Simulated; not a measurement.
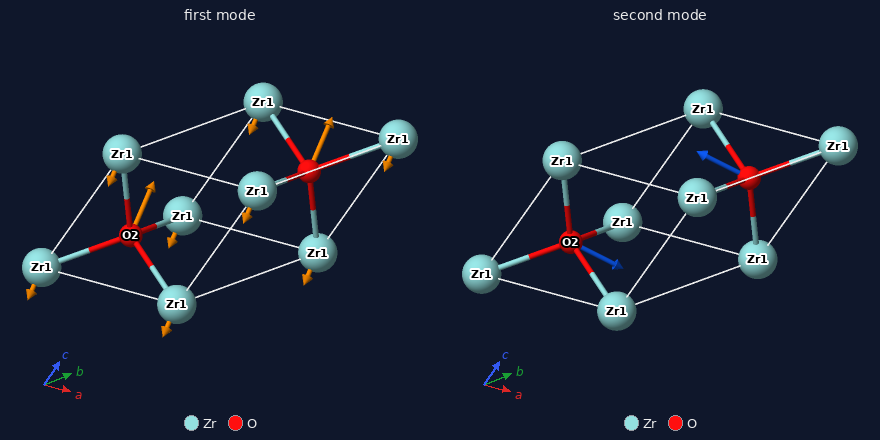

The system is ZrO₂ (Fm-3m, No. 225; 3 atoms in the cell); the picture shows the reference structure; its two panels give the patterns of the first and the second mode as arrows. The energy is mapped over two normal modes frozen in (zone-centre modes of the 3-atom cell of this scan). Coordinates scanned: (1) amplitude of mode 4 (245 cm⁻¹), largest displacement; (2) amplitude of mode 9 (566 cm⁻¹), largest displacement. Nothing is relaxed (the cell and all other modes fixed). The scan uses an 11 × 11 grid; 36 points were computed and 85 follow by symmetry. Points are written as (first, second). Energies: eV per cell, counted from the lowest grid point. Level of theory: DFT PBEsol, scalar-relativistic, plane waves, PAW. Settings: cutoff 520 eV, k-mesh 8×8×8, gaussian smearing 0.05 eV, no spin polarisation.

Its coordinates:

```xyz
3
Lattice="0.0000 2.5321 2.5321 2.5321 0.0000 2.5321 2.5321 2.5321 0.0000" Properties=species:S:1:pos:R:3 pbc="T T T"
Zr    0.0000    0.0000    0.0000
O     1.2661    1.2661    1.2661
O     3.7982    3.7982    3.7982
```

The input of one point:

```yaml
crystal:
  lattice:
    - [0.0, 2.5321097287, 2.5321097287]
    - [2.5321097287, 0.0, 2.5321097287]
    - [2.5321097287, 2.5321097287, 0.0]
  atoms:
    - { symbol: Zr, position: [0.0, 0.0, 0.0] }
    - { symbol: O, position: [0.25, 0.25, 0.25] }
    - { symbol: O, position: [0.75, 0.75, 0.75] }
basis:
  ecutwfc: 520.0
kpoints:
  mp_grid: { grid: [8, 8, 8] }
hamiltonian:
  xc: pbesol
  pseudopotentials: { kind: paw, paw: { folder: soft_1 } }
scf:
  occupations: { method: gaussian, width: 0.05 }
output:
  forces: true
  stress: true
  eigenvalues: true
```

Range: amplitude of mode 4 (245 cm⁻¹), largest displacement from −0.251 to 0.251 Å; amplitude of mode 9 (566 cm⁻¹), largest displacement from −0.126 to 0.126 Å.

> Predict the map.

The lowest grid point is at (0.000 Å, 0.000 Å). No other kind of well shows on this grid. The highest grid point, (−0.251 Å, −0.126 Å), lies 0.757 eV above the lowest. The gap on the k-mesh is 3.3 eV at the lowest point and runs from 2.9 to 3.3 eV over the map.

| second ↓, first → | −0.251 | −0.201 | −0.151 | −0.100 | −0.050 | 0.000 | 0.050 | 0.100 | 0.151 | 0.201 | 0.251 |
| --- | --- | --- | --- | --- | --- | --- | --- | --- | --- | --- | --- |
| 0.126 | 0.757 | 0.574 | 0.447 | 0.366 | 0.323 | 0.309 | 0.323 | 0.366 | 0.447 | 0.574 | 0.757 |
| 0.101 | 0.631 | 0.453 | 0.329 | 0.251 | 0.209 | 0.196 | 0.209 | 0.251 | 0.329 | 0.453 | 0.631 |
| 0.076 | 0.535 | 0.360 | 0.239 | 0.163 | 0.122 | 0.109 | 0.122 | 0.163 | 0.239 | 0.360 | 0.535 |
| 0.050 | 0.467 | 0.295 | 0.176 | 0.101 | 0.061 | 0.048 | 0.061 | 0.101 | 0.176 | 0.295 | 0.467 |
| 0.025 | 0.427 | 0.256 | 0.138 | 0.064 | 0.024 | 0.012 | 0.024 | 0.064 | 0.138 | 0.256 | 0.427 |
| 0.000 | 0.414 | 0.243 | 0.126 | 0.052 | 0.012 | 0.000 | 0.012 | 0.052 | 0.126 | 0.243 | 0.414 |
| −0.025 | 0.427 | 0.256 | 0.138 | 0.064 | 0.024 | 0.012 | 0.024 | 0.064 | 0.138 | 0.256 | 0.427 |
| −0.050 | 0.467 | 0.295 | 0.176 | 0.101 | 0.061 | 0.048 | 0.061 | 0.101 | 0.176 | 0.295 | 0.467 |
| −0.076 | 0.535 | 0.360 | 0.239 | 0.163 | 0.122 | 0.109 | 0.122 | 0.163 | 0.239 | 0.360 | 0.535 |
| −0.101 | 0.631 | 0.453 | 0.329 | 0.251 | 0.209 | 0.196 | 0.209 | 0.251 | 0.329 | 0.453 | 0.631 |
| −0.126 | 0.757 | 0.574 | 0.447 | 0.366 | 0.323 | 0.309 | 0.323 | 0.366 | 0.447 | 0.574 | 0.757 |

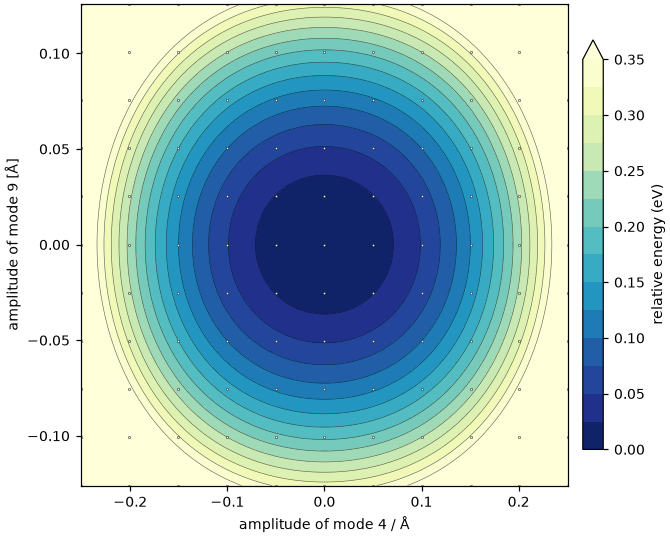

In the figure: filled contours, dots at the grid points, one colour for all values above the top of the scale. Between grid points the surface is interpolated.

Each point was launched as `dft run input.yaml --threads 1 --pin off --max-ram 2048MiB --backend cpu --events-out ev --progress --plain --runs-dir out`. Time for the 36 points that were run: 8.3 min on 1 thread of Arm Neoverse N1, with other jobs on the host.
